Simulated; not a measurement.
Given this structure:

```cif
data_structure
_symmetry_space_group_name_H-M 'P 1'
_symmetry_Int_Tables_number 1
_cell_length_a 9.4745
_cell_length_b 9.4745
_cell_length_c 9.4745
_cell_angle_alpha 109.471
_cell_angle_beta 109.471
_cell_angle_gamma 109.471
_cell_volume 654.70
loop_
_atom_site_label
_atom_site_type_symbol
_atom_site_fract_x
_atom_site_fract_y
_atom_site_fract_z
_atom_site_occupancy
Si1 Si 0.50259 0.00043 0.25460 1
Si2 Si 0.25281 0.00043 0.50625 1
Si3 Si 0.00175 0.00057 0.74402 1
Si4 Si 0.74905 0.74835 0.25422 1
Si5 Si 0.74786 0.00045 0.00868 1
Si6 Si 0.50174 0.75137 0.50649 1
Si7 Si 0.25017 0.74987 0.75533 1
Si8 Si 0.00125 0.50219 0.25467 1
Si9 Si 0.00104 0.74760 0.00815 1
Si10 Si 0.75147 0.50052 0.50607 1
Si11 Si 0.49948 0.49866 0.75285 1
Si12 Si 0.25373 0.25313 0.26071 1
Si13 Si 0.25145 0.50045 0.00598 1
Si14 Si 0.00113 0.25248 0.50631 1
Si15 Si 0.75074 0.24940 0.75549 1
Si16 Si 0.50088 0.25101 0.00591 1
Si17 Si 0.75078 0.25023 0.50576 1
Si18 Si 0.50128 0.25058 0.75596 1
Si19 Si 0.24894 0.24849 0.00248 1
Si20 Si 0.00079 0.00040 0.49562 1
Si21 Si 0.00097 0.25326 0.25687 1
Si22 Si 0.75391 0.00037 0.75527 1
Si23 Si 0.49720 0.00040 0.00367 1
Si24 Si 0.25115 0.75029 0.50583 1
Si25 Si 0.25377 0.00045 0.25692 1
Si26 Si 0.00082 0.75251 0.75451 1
Si27 Si 0.74807 0.74756 0.00399 1
Si28 Si 0.50415 0.50367 0.50698 1
Si29 Si 0.50101 0.75067 0.25603 1
Si30 Si 0.25150 0.50061 0.75609 1
Si31 Si 0.00088 0.49703 0.00372 1
Si32 Si 0.75134 0.50028 0.25599 1
Fe1 Fe 0.00000 0.00000 0.00000 1
```

> Give a crystallographic description of this input.

Formula: FeSi₃₂. The cell comprises 1 formula unit: 1 Fe, 32 Si. The neighbours of Fe are ten Si at 2.42 to 2.79 Å. The bonds build a three-dimensional framework.

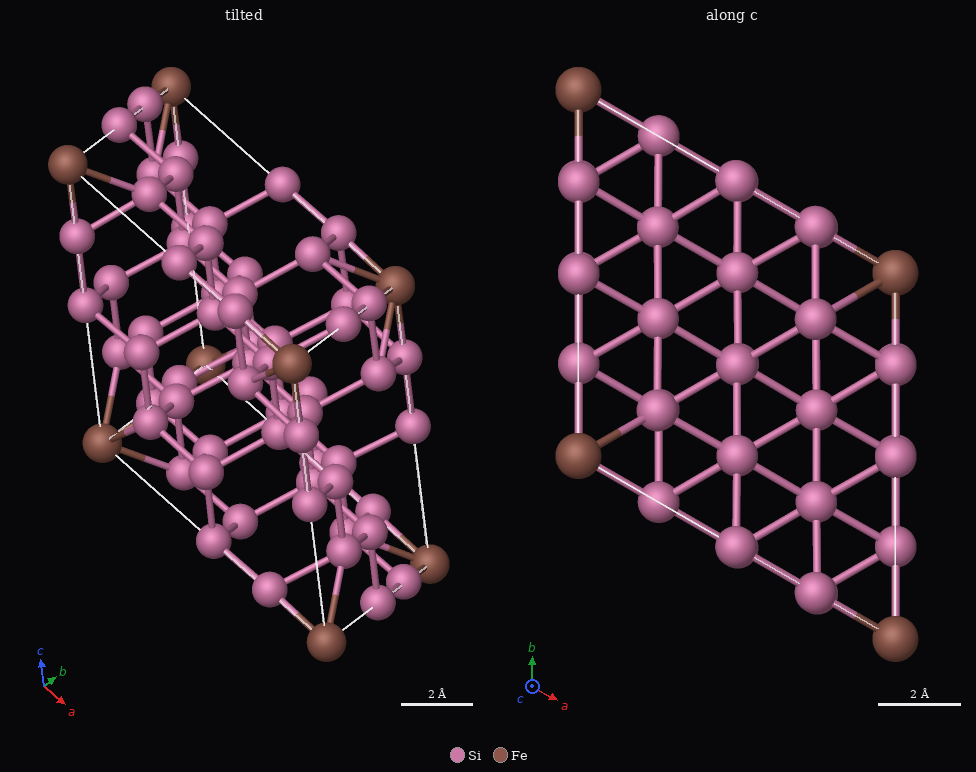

A ball-and-stick rendering, viewed slightly off an axis and along the c axis. Atoms at the boundary of the simulation cell (the box) are drawn once for each face, edge or corner they touch.

The structure was taken from a structure listed in the Materials Project, repeated into a supercell with a point defect put in. Later steps of the study changed the cell or its atoms. The atoms were relaxed in a fixed cell with DFT PBE, scalar-relativistic, plane waves, PAW.

The PBE relaxation behind this (33 atoms in its input) took 4.7 min of wall time on 4 threads of Arm Neoverse V1, with a peak memory of 1.8 GiB. Launch command: `dft run input.yaml --threads 4 --pin off --max-ram 10240MiB --backend cpu --events-out ev --progress --plain --runs-dir out`. The host was shared with other jobs. The program was a development build.
